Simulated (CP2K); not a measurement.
**Hf: 6 runs along one coordinate**

System: Hf (1 atom in the cell).
Method: Kohn-Sham DFT of a periodic cell, PBE, GTH-PBE with UZH-TZVP basis, no spin polarisation (CP2K 2026.2).

The 6 runs differ only in the geometry, by an even scaling of the cell at fixed fractional positions. The structure derives from an entry of the Crystallography Open Database.

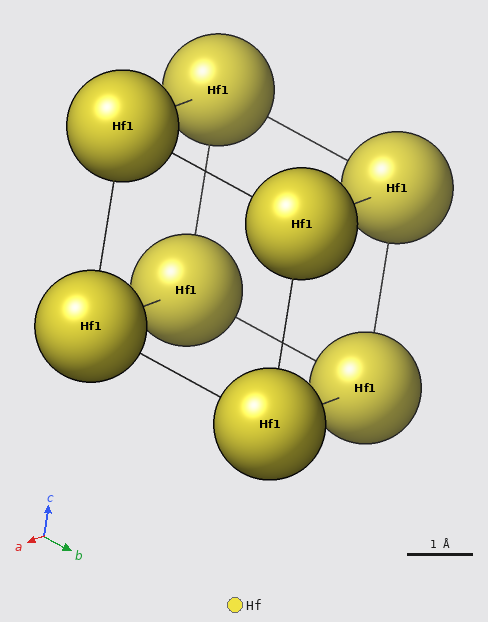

Figure 1. The structure of run 4 (spheres-only view of the cell of the calculation, seen slightly off an axis; atoms are numbered from 1 in the order of the input).

### Input of run 4
```
&GLOBAL
  PROJECT hf_eos
  RUN_TYPE ENERGY_FORCE
  PRINT_LEVEL LOW
&END GLOBAL
&FORCE_EVAL
  METHOD QS
  STRESS_TENSOR ANALYTICAL
  &DFT
    BASIS_SET_FILE_NAME BASIS_MOLOPT_UZH
    POTENTIAL_FILE_NAME POTENTIAL_UZH
    WFN_RESTART_FILE_NAME previous-RESTART.kp
    &MGRID
      CUTOFF 450
      REL_CUTOFF 60
      NGRIDS 5
    &END MGRID
    &QS
      METHOD GPW
      EPS_DEFAULT 1.0E-10
    &END QS
    &KPOINTS
      SCHEME MONKHORST-PACK 10 10 10
      GAMMA_CENTERED T
      SYMMETRY T
      SYMMETRY_BACKEND SPGLIB
    &END KPOINTS
    &SCF
      SCF_GUESS RESTART
      EPS_SCF 1.0E-6
      MAX_SCF 100
      ADDED_MOS 11
      CHOLESKY OFF
      EPS_EIGVAL 1.0E-7
      &DIAGONALIZATION ON
        ALGORITHM STANDARD
      &END DIAGONALIZATION
      &MIXING ON
        METHOD BROYDEN_MIXING
        ALPHA 0.4
        BETA 1.5
        NBUFFER 8
      &END MIXING
      &SMEAR ON
        METHOD FERMI_DIRAC
        ELECTRONIC_TEMPERATURE [K] 580.226
      &END SMEAR
    &END SCF
    &XC
      &XC_FUNCTIONAL PBE
      &END XC_FUNCTIONAL
    &END XC
    &PRINT
      &KPOINTS ON
      &END KPOINTS
      &MULLIKEN ON
      &END MULLIKEN
      &MO ON
        ENERGIES T
        OCCUPATION_NUMBERS T
        &EACH
          QS_SCF 0
        &END EACH
        ADD_LAST NUMERIC
      &END MO
    &END PRINT
  &END DFT
  &SUBSYS
    &CELL
      A 3.1470566270 0.0000000000 0.0000000000
      B -1.0490188757 2.9670734423 0.0000000000
      C -1.0490188757 -1.4835367212 2.5695609760
      PERIODIC XYZ
    &END CELL
    &COORD
      Hf  0.0000000000 0.0000000000 0.0000000000
    &END COORD
    &KIND Hf
      BASIS_SET TZVP-MOLOPT-PBE-GTH-q12
      POTENTIAL GTH-PBE-q12
    &END KIND
    &PRINT
      &ATOMIC_COORDINATES ON
      &END ATOMIC_COORDINATES
      &CELL ON
      &END CELL
    &END PRINT
  &END SUBSYS
  &PRINT
    &FORCES ON
    &END FORCES
    &STRESS_TENSOR ON
    &END STRESS_TENSOR
  &END PRINT
&END FORCE_EVAL
```

Command:
```bash
OMP_NUM_THREADS=1 cp2k.psmp -i hf_eos.inp -o hf_eos.out
```

Run 5 differs from it as follows:
```diff
-      A 3.1470566270 0.0000000000 0.0000000000
-      B -1.0490188757 2.9670734423 0.0000000000
-      C -1.0490188757 -1.4835367212 2.5695609760
+      A 3.1674926323 0.0000000000 0.0000000000
+      B -1.0558308774 2.9863406928 0.0000000000
+      C -1.0558308774 -1.4931703464 2.5862469044
```

### Results, with one run withheld

```tsv
run	volume per atom (Å³)	free energy per atom, from the lowest run given (meV)	pressure (GPa)
1	22.112	0.80	1.36
2	22.582	0.00	−0.78
3	23.052	5.19	−2.73
4	23.993	31.38	−6.10
5	24.464	?	?
6	24.934	75.70	−8.92
```

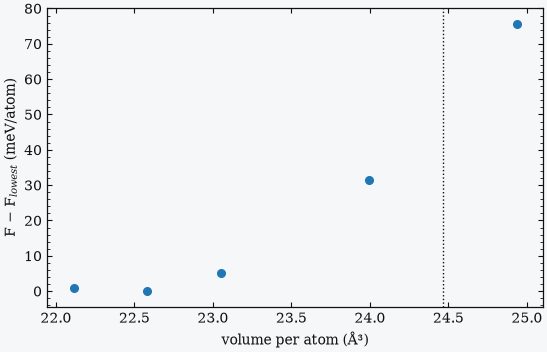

Figure 2. Free energy per atom of the runs given; the dotted line marks run 5.

What should run 5 give?

A cubic polynomial in V^(−2/3) (the Birch–Murnaghan form), fitted to the 5 runs given, misses them by at most 0.01 meV per atom. With x = V^(−2/3) − 0.12259 Å⁻², it reads F = 10.086 − 6518.5 x + 1.0175e+06 x² − 2.1339e+06 x³ (meV per atom). At run 5 it gives 51.51 meV per atom, and the run itself gives 51.47. The slope of the fit gives a pressure −dF/dV of −7.57 GPa there, and the run prints −7.57 GPa. The fit has its minimum at 22.405 Å³ per atom, where V d²F/dV² gives 100 GPa: the bulk modulus at this level, since symmetry fixes the shape and the positions.

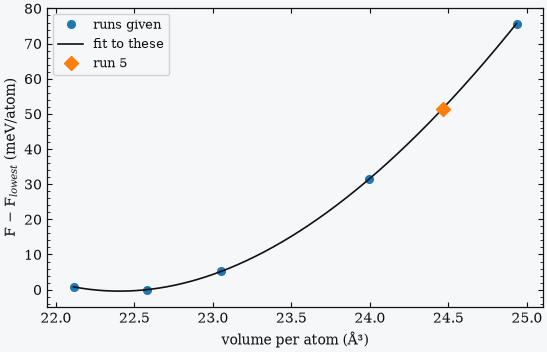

Figure 3. The fit and the withheld run.

### Some lines of the output (run 5)
```
[...]
 CELL| Volume [angstrom^3]:                                            24.463858
 CELL_REF| Volume [angstrom^3]:                                        24.463858
                        Smear method:                                FERMI_DIRAC
  Step     Update method      Time    Convergence         Total energy    Change
  Fermi energy:                                                 0.33154956839272
  Total energy:                                               -49.28211097992719
  Total energy (extrapolated to T->0):                        -49.28179418573500
 MO| E(Fermi):            0.331550 a.u.          9.021923 eV
```

Notes: Spin–orbit coupling is left out, which matters for Hf.

Time and hardware: 6 timed runs behind this (PBE single point) needed 39 to 46 s of wall time each (median 41 s), on one thread of Arm Neoverse V1. The hosts were shared with other jobs.
